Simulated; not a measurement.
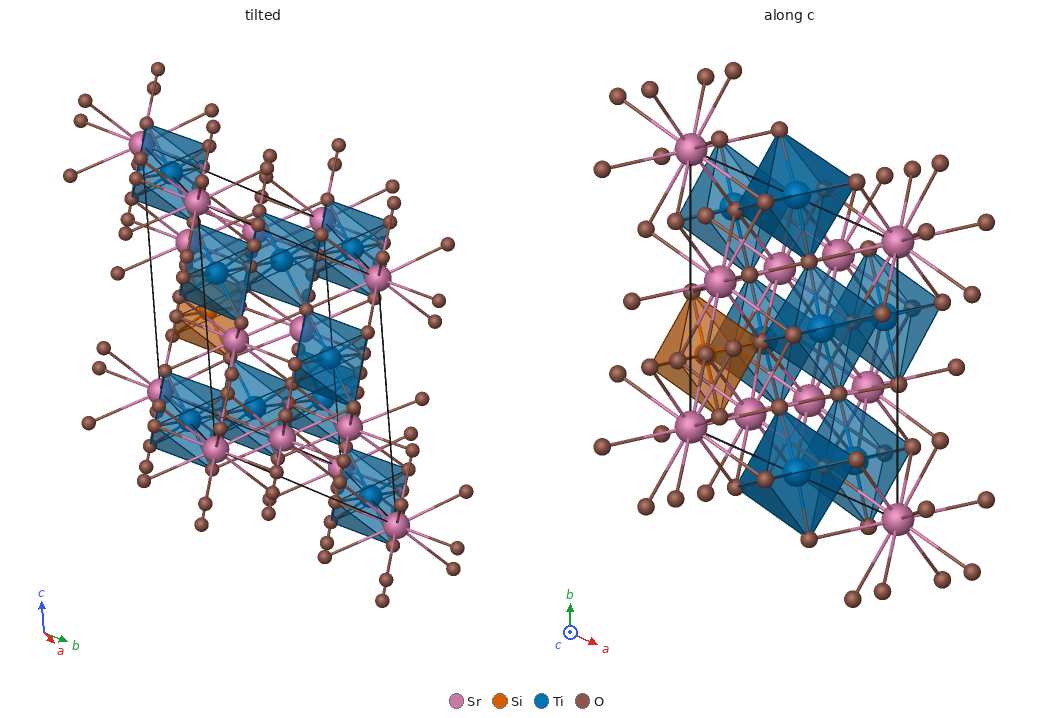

View slightly off an axis and along the c axis, drawn as a polyhedral model. The simulation cell is drawn as a box. A few atoms beyond the faces are included.

Sr$_{7}$Ti$_{6}$SiO$_{21}$, space group R-3 (No. 148), a = 6.74 Å, b = 8.70 Å, c = 8.70 Å, α = 113.58°, β = 104.96°, γ = 104.96°.

Electronic-structure method: DFT PBEsol, scalar-relativistic, plane waves, PAW. Parameters: 420 eV cutoff, k-points on a 3×3×3 grid, Gaussian smearing of 0.02 eV, no spin polarisation.

### What is the electronic character?

A semiconductor at this level, with a gap of 1.97 eV on the k-mesh (the true edges may lie between mesh points, so the gap can be somewhat smaller).

Starting structure: a structure listed in the Materials Project, repeated into a supercell with a point defect put in. The atoms were relaxed in a fixed cell with DFT PBEsol, scalar-relativistic, plane waves, PAW.

Time and hardware: a run of the PBEsol relaxation behind this (35 atoms in its input) needed 37 s of wall time on 8 threads of Arm Neoverse V2, with a peak memory of 2.1 GiB. The host was shared, so the time is rough. The program was a development build.
